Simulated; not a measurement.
# Mending a single-point calculation on MgO

System: MgO (4 atoms in the cell).
Method of run A: DFT, PBEsol, plane waves, PAW, PAW set soft_1.

The structure derives from a Materials Project entry. Text and figures count atoms from 1; the logs count them from 0 in places.

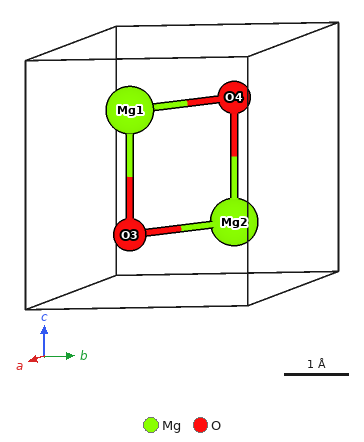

The structure (ball-and-stick view of the cell of the calculation, seen slightly off an axis; atoms are numbered from 1 in the order of the input). Near neighbours in the crystal (not all of them lie inside the picture): Mg has 5 O at 1.99 to 2.03 Å; O has 5 Mg at 1.99 to 2.03 Å.

**Input file, run A**
```yaml
crystal:
  lattice:
    - [3.517960073, 0.0, 0.0]
    - [-1.7589800365, 3.0466427927, 0.0]
    - [0.0, 0.0, 3.9738876984]
  atoms:
    - { symbol: Mg, position: [0.6666666667, 0.3333333333, 0.75] }
    - { symbol: Mg, position: [0.3333333333, 0.6666666667, 0.25] }
    - { symbol: O, position: [0.6666666667, 0.3333333333, 0.25] }
    - { symbol: O, position: [0.3333333333, 0.6666666667, 0.75] }
basis:
  ecutwfc: 520.0
kpoints:
  mp_grid: { grid: [9, 9, 6] }
hamiltonian:
  xc: pbesol
  pseudopotentials: { kind: paw, paw: { folder: soft_1 } }
scf:
  occupations: { method: gaussian, width: 0.05 }
  max_iter: 100
output:
  forces: true
  eigenvalues: true
  stress: true
magnetization:
  spin_polarized: many
```

Command:
```bash
dft run input.yaml --threads 1 --pin off --max-ram 2048MiB --backend cpu --events-out ev --progress --plain --runs-dir out
```

Hardware: 1 thread of Arm Neoverse N1, 98 GiB of memory available, shared host.

**Output (run A)**
```
Error: YAML parse error: error: line 26 column 19: invalid boolean (strict mode expects true/false)
  --> <input>:26:19
   |
24 |   stress: true
25 | magnetization:
26 |   spin_polarized: many
   |                   ^ invalid boolean (strict mode expects true/false)
```

Question: Diagnose this run and give a change of the input that cures it.

Answer: A setting was made wrong on purpose: a value of the wrong type (`magnetization.spin_polarized`). The program refused the input: “YAML parse error: error: line 26 column 19: invalid boolean (strict mode expects true/false) --> <input>:26:19 | 24 | stress: true 25 | magnetization: 26 | spin_polarized: many | ^ invalid boolean (strict mode expects true/false)”

A run of the same system that converges differs from this input as follows (lines with − go, lines with + come):
```diff
-  max_iter: 100
-magnetization:
-  spin_polarized: many
```

**Output, shortened to warnings, some set-up lines, iterations and results (run B)**
```
Warning: [file] the record states the generating functional pbe (its physics header spells it `PBE`), which answers neither for hamiltonian.xc's functional nor for the pbesol family's — results may be inconsistent (PPs are generated against a specific XC)
Warning: [file] the record states the generating functional pbe (its physics header spells it `PBE`), which answers neither for hamiltonian.xc's functional nor for the pbesol family's — results may be inconsistent (PPs are generated against a specific XC)
Basis set: ecut = 520 eV, 1155 PW (Γ), exchange–correlation on 54×54×60 points (8 copies of the dense FFT grid, shifted against one another)
Symmetry: 24 space group operations
k-points: 48 of 486
Initial density: superposition of atomic densities (chi_scale 0.1, normalization cell, long waves kept (reshape's long-wave potential 0.00 eV rms))
[...]
SCF iter   1: F=—  HF=-4951.703962 eV  |F-HF|=—  |Δ(HF+E_count)|=         —  Δρ=6.89e-2  dr2=1.63e0  ethr=3.10e-3  ⟨swp⟩=6.0  Hψ=4829  notcnv=0
SCF iter   2: F=—  HF=-4951.438074 eV  |F-HF|=—  |Δ(HF+E_count)|=   2.66e-1  Δρ=3.62e-2  dr2=5.22e-1  ethr=3.10e-3  ⟨swp⟩=2.8  Hψ=2030  notcnv=0
SCF iter   3: F=—  HF=-4951.384451 eV  |F-HF|=—  |Δ(HF+E_count)|=   5.36e-2  Δρ=7.43e-3  dr2=3.80e-2  ethr=1.63e-3  ⟨swp⟩=3.3  Hψ=1823  notcnv=0
SCF iter   4: F=—  HF=-4951.381395 eV  |F-HF|=—  |Δ(HF+E_count)|=   3.06e-3  Δρ=4.67e-3  dr2=6.48e-3  ethr=1.19e-4  ⟨swp⟩=2.1  Hψ=1507  notcnv=0
SCF iter   5: F=—  HF=-4951.380602 eV  |F-HF|=—  |Δ(HF+E_count)|=   7.92e-4  Δρ=1.21e-3  dr2=4.62e-4  ethr=2.02e-5  ⟨swp⟩=2.0  Hψ=1476  notcnv=0
SCF iter   6: F=—  HF=-4951.381093 eV  |F-HF|=—  |Δ(HF+E_count)|=   4.90e-4  Δρ=1.36e-4  dr2=5.54e-6  ethr=1.44e-6  ⟨swp⟩=2.0  Hψ=1250  notcnv=0
SCF iter   7: F=—  HF=-4951.381251 eV  |F-HF|=—  |Δ(HF+E_count)|=   1.58e-4  Δρ=1.56e-5  dr2=4.40e-8  ethr=3.13e-10  ⟨swp⟩=5.2  Hψ=5253  notcnv=0
SCF iter   8: F=-4951.381251 eV  HF=-4951.381251 eV  |F-HF|=5.51e-10  |Δ(HF+E_count)|=   8.55e-8  Δρ=2.12e-6  dr2=1.07e-9  ethr=1.38e-10  ⟨swp⟩=2.0  Hψ=3496  notcnv=0
SCF 1 converged in 8 iterations: F = -4951.381251 eV  dr2 = 1.07e-9
SCF converged after 8 iterations
Free energy (F): -4951.381251 eV
Harris-Foulkes:  -4951.381251 eV  (|F-HF|=5.51e-10)
Internal energy: -4951.381251 eV  (E = F + TS)
E sigma→0 (E₀):  -4951.381251 eV
Fermi energy:    8.025952 eV
--- Per-component energies (eV) ---
  E_band       = -635.218989
  E_kinetic    = 486.511677
  E_local      = -3817.275783  (includes V_loc(G=0)·N_el)
  E_nonlocal   = 495.921215
  E_hartree    = 1311.619119
  E_xc         = -198.668529
  E_vxc        = -255.877647  (∫ρ·V_xc dr)
  E_paw        = -892.198799  (= ΣΔE_a)
  E_vpaw       = -167.738145  (= ΣTr[D̂ρ^β])
  E_aug_tail   = 0.000444  (compensation charges beyond the density's cutoff)
  E_ewald      = -2337.478897
  E_core_change = 0.188300  (= ΣΔE_core)
  E_smearing   = -0.000000  (= −TS)
  E_closure    = 0.000000  (closes the sum)
  Σ components = -4951.381251   (vs F -4951.381251, Δ=0.00e0)
--- Forces (eV/Å), atoms counted from 1 ---
  atom   1  Mg     0.00000000     0.00000000     0.00000000
  atom   2  Mg     0.00000000    -0.00000000     0.00000000
  atom   3  O     -0.00000000     0.00000000     0.00000000
  atom   4  O     -0.00000000    -0.00000000     0.00000000
  max |Σ_I F_I| component: 1.02e-16 eV/Å
--- Stress (GPa, compression-positive) ---
        2.280035       0.000000       0.000000
        0.000000       2.280035       0.000000
        0.000000       0.000000      17.561984
  P = ⅓ Tr σ = 7.3740 GPa (73.740 kbar)
```

**The two runs side by side**

```tsv
quantity	run A	run B
outcome	refused	converged
free energy per atom (eV)	–	−1237.8453
gap on the mesh (eV)	–	3.54
pressure (GPa)	–	7.37
volume per atom (Å³)	–	10.65
largest force (eV/Å)	–	0.000
SCF iterations	–	8
irreducible k-points	–	48
plane waves at Γ	–	1155
```

Notes on run B: The program warns: the PAW datasets were made with another functional.
